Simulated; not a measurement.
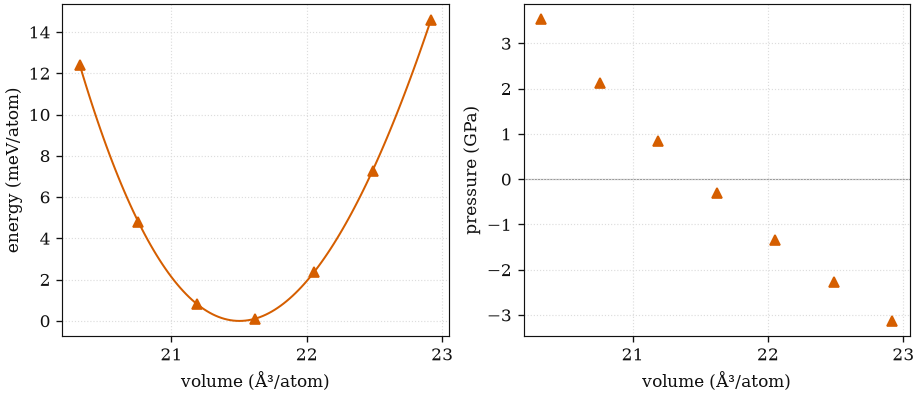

Caption: Energy and pressure against volume for Mg₂Ge, space group Fm-3m (No. 225).

A third-order Birch–Murnaghan fit gives V0 = 21.50 Å³/atom, B0 = 55.9 GPa and B′ = 4.0. The energy is 12.38 meV/atom at volume 20.32 Å³/atom and 14.60 meV/atom at 22.92 Å³/atom; the lowest computed point is at volume 21.62 Å³/atom (0.11 meV/atom), in a single well. The pressure falls from 3.53 GPa at volume 20.32 Å³/atom to −3.13 GPa at 22.92 Å³/atom, and changes sign near 21.51 Å³/atom.

Calculation: plane-wave DFT, no spin polarisation; energies at scaled volumes of the given cell, shape and fractions fixed, counted from the fit's minimum, third-order Birch-Murnaghan fit. Level: r2SCAN.

- k mesh: 7×7×7
- occupations: Fermi–Dirac
- smearing width: 0.05 eV
- potentials: built-in PAW
- wave cutoff: 500 eV
- density cutoff: 2000 eV

Structure:
```yaml
crystal:
  lattice:
    - [0.00000, 3.18900, 3.18900]
    - [3.18900, 0.00000, 3.18900]
    - [3.18900, 3.18900, 0.00000]
  atoms:
    - { symbol: Ge, position: [0.00000, 0.00000, 0.00000] }
    - { symbol: Mg, position: [0.75000, 0.75000, 0.75000] }
    - { symbol: Mg, position: [0.25000, 0.25000, 0.25000] }
```

Time and hardware: the r2SCAN equation of state behind this (3 atoms in its input) took 30 s of wall time on 2 threads of Arm Neoverse N1. The host was shared, so the time is rough. The program was a development build.
